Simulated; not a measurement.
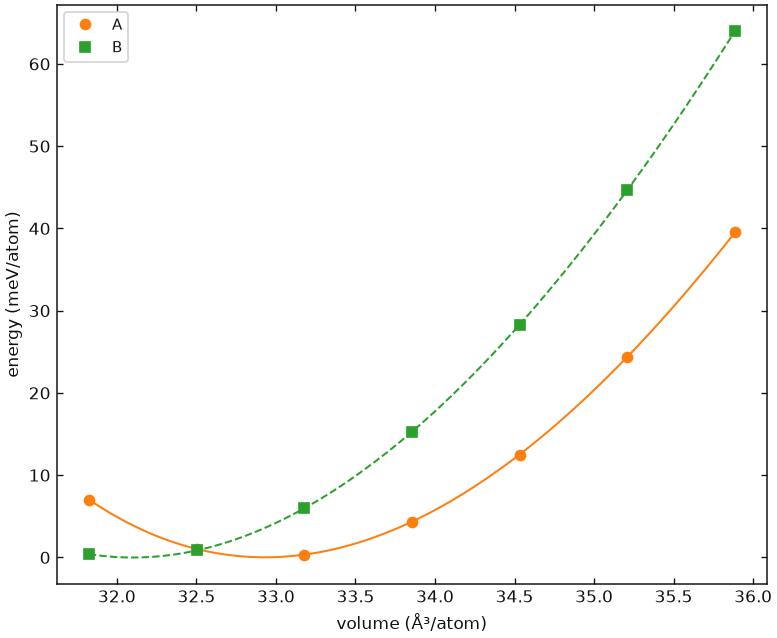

The figure compares two calculations of the energy against volume, each curve from its own zero. The first is for BiTe, space group Fm-3m (No. 225).

The cell holds 2 atoms.

Method: plane-wave DFT, no spin polarisation; energies at scaled volumes of the given cell, shape and fractions fixed, counted from the fit's minimum, third-order Birch-Murnaghan fit. Level: PBE0.

k mesh 4×4×4; occupations Fermi–Dirac; smearing width 0.05 eV; potentials built-in PAW; wave cutoff 420 eV; density cutoff 1680 eV.

In the second, the level changes from PBE0 to LDA. The second calculation uses k mesh 7×7×7.

Q: Which of A and B is the second calculation, and what did the change do?

A: B. The equilibrium volume falls from 32.93 to 32.10 Å³/atom (−2.5 %) and the bulk modulus hardly changes (56.5 and 56.2 GPa).

For PBE0, limits of the calculation: coarse k mesh; spin-orbit coupling left out, heavy elements.

For LDA, limits of the calculation: spin-orbit coupling left out, heavy elements.

V0 and the bulk modulus come from third-order Birch–Murnaghan fits.

Wall-clock times with 2 atoms in the input: LDA single point (7 runs), 1.6 to 2.4 s each; LDA equation of state, 15 s; PBE0 single point (7 runs), 22 to 31 s each; PBE0 equation of state, 3 min. They ran on 2 threads of Arm Neoverse N1. Each time covers all that its run computed. The hosts were shared, so the times are rough. The program was a development build.
